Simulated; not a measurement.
Convergence test: the smearing width is varied and all else is held.
- system: Al2Ru (I4/mmm, 3 atoms in the cell)
- method: unnamed code, DFT PBE, scalar-relativistic, plane waves, PAW; cutoff 420 eV, 9×9×9 k-mesh, Gaussian smearing
ΔE is the free energy less its value at the smallest setting, 0.01 eV.
Dashed lines or grey bands mark the tolerance: 1 meV/atom and 0.1 GPa.
Values: 0.4 eV, 0.2 eV, 0.1 eV, 0.05 eV and 0.01 eV.

Question: How do the results converge (to 1 meV/atom and 0.1 GPa)?

Answer: The free energy is within 1 meV/atom of the smallest setting's value from 0.2 eV down. It is off by −4.4 meV/atom at 0.4 eV. The pressure is within 0.1 GPa of the smallest setting's value from 0.2 eV down. It is 4.12 GPa at 0.4 eV and 3.99 GPa at 0.01 eV. The free energy falls with the width because it holds the −TS term of the fractional occupations.

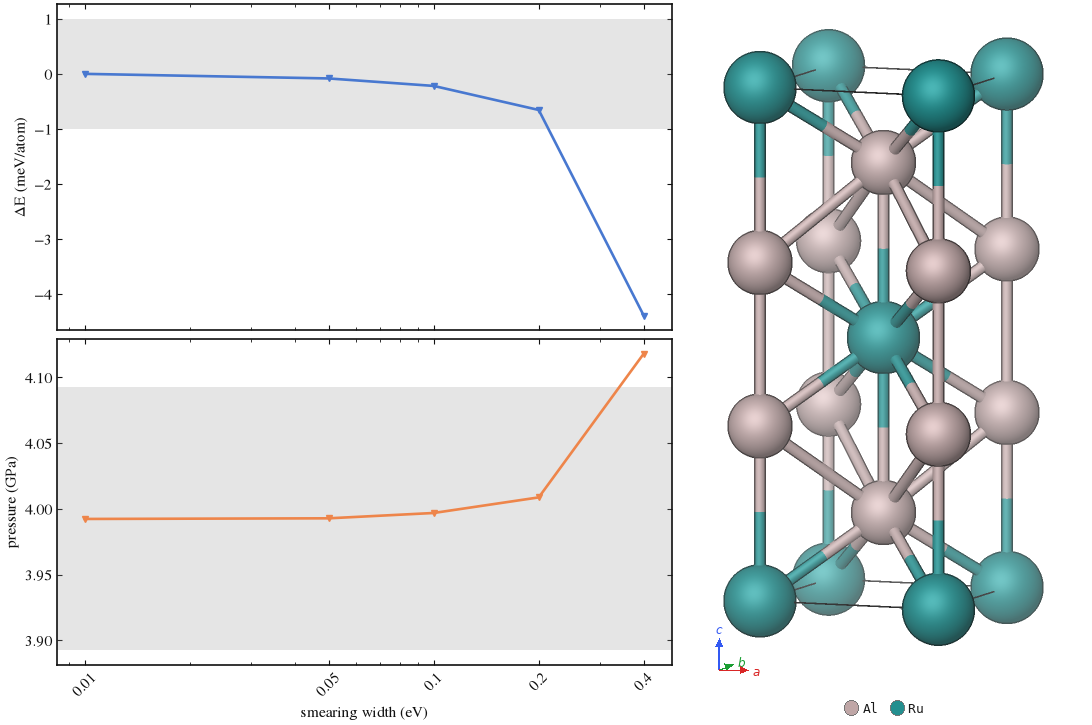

Beside the plot: the structure in its conventional cell.

Cost: 5 timed runs behind this (PBE single point; inputs of 3 atoms) took 2.2 to 2.9 s of wall time each (median 2.3 s), on one thread of Intel Xeon at 2.7 GHz. The hosts were shared, and the program was a development build.
